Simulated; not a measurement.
System: YAl₂Si₂, space group P-3m1 (No. 164).

Structure:
```yaml
crystal:
  lattice:
    - [4.19500, 0.00000, 0.00000]
    - [-2.09750, 3.63298, 0.00000]
    - [0.00000, 0.00000, 6.58100]
  atoms:
    - { symbol: Y, position: [0.00000, 0.00000, 0.00000] }
    - { symbol: Al, position: [0.33333, 0.66667, 0.64440] }
    - { symbol: Al, position: [0.66667, 0.33333, 0.35560] }
    - { symbol: Si, position: [0.33333, 0.66667, 0.25990] }
    - { symbol: Si, position: [0.66667, 0.33333, 0.74010] }
```

How it was computed, with an electronic-structure code: volume and cell lengths of one structure relaxed by several density functionals; plane waves with PAW datasets, Γ-centred k mesh. All runs: no spin polarisation.

occupations Gaussian; smearing width 0.1 eV.

The space group named is that of the starting cell.

What does the calculation give for the volume by functional? The cases: PBE+D3(BJ); LDA; PBE.

LDA gives 19.167 Å³/atom, PBE+D3(BJ) 19.443 Å³/atom and PBE 20.145 Å³/atom.

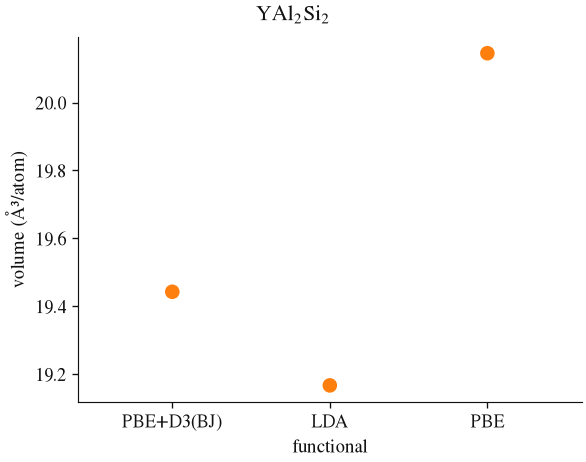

Timing: 3 of the runs behind this (inputs of 5 atoms) took 2.1 to 2.2 min of wall time each, on one thread of Intel Xeon at 2.5 GHz (Skylake/Cascade Lake). The hosts were shared with other jobs. The program was a development build.
